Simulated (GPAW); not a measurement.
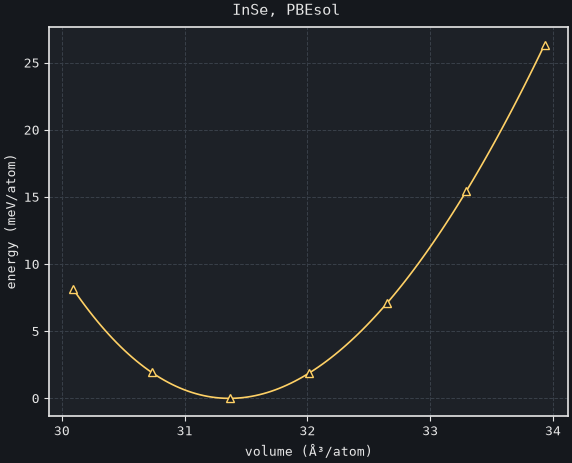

The figure shows the energy against volume for InSe, space group P-6m2 (No. 187).

Starting cell:
```
In Se
1.0
     4.04733    0.00000    0.00000
    -2.02366    3.50509    0.00000
     0.00000    0.00000   18.05206
In Se
4 4
Direct
  0.33333 0.66667 0.07739
  0.33333 0.66667 0.92261
  0.00000 0.00000 0.42261
  0.00000 0.00000 0.57739
  0.33333 0.66667 0.35298
  0.33333 0.66667 0.64702
  0.66667 0.33333 0.14700
  0.66667 0.33333 0.85300
```

How it was computed, with GPAW 26.7.0: PAW DFT in plane waves, on a grid or in atomic orbitals, no spin polarisation; energies at scaled volumes of the given cell, shape and fractions fixed, counted from the fit's minimum, third-order Birch-Murnaghan fit. Level: PBEsol.

```json
{"setting": "k mesh", "value": "5×5×1"}
{"setting": "occupations", "value": "Fermi–Dirac"}
{"setting": "smearing width", "value": "0.05 eV"}
{"setting": "potentials", "value": "PAW data sets made by gpaw setup for the functional"}
{"setting": "wave cutoff", "value": "600 eV"}
{"setting": "program settings", "value": "basis pw"}
```

From this curve and the settings, what does the calculation give for the pressure at the same points?

The pressure falls from 2.10 GPa at volume 30.09 Å³/atom to −3.08 GPa at 33.93 Å³/atom, and changes sign near 31.35 Å³/atom.

| volume (Å³/atom) | pressure (GPa) |
| --- | --- |
| 30.09 | 2.10 |
| 30.73 | 0.97 |
| 31.37 | −0.04 |
| 32.01 | −0.94 |
| 32.65 | −1.74 |
| 33.29 | −2.45 |
| 33.93 | −3.08 |

Caveats: the atomic fractions, and in a volume scan the shape, are frozen while scaling, which makes layered, chain and framework solids too stiff.

Time and hardware: the PBEsol equation of state behind this (8 atoms in its input) took 8.7 min of wall time on one thread of Intel Xeon Platinum 8375C (Ice Lake). The host was shared, so the time is rough.
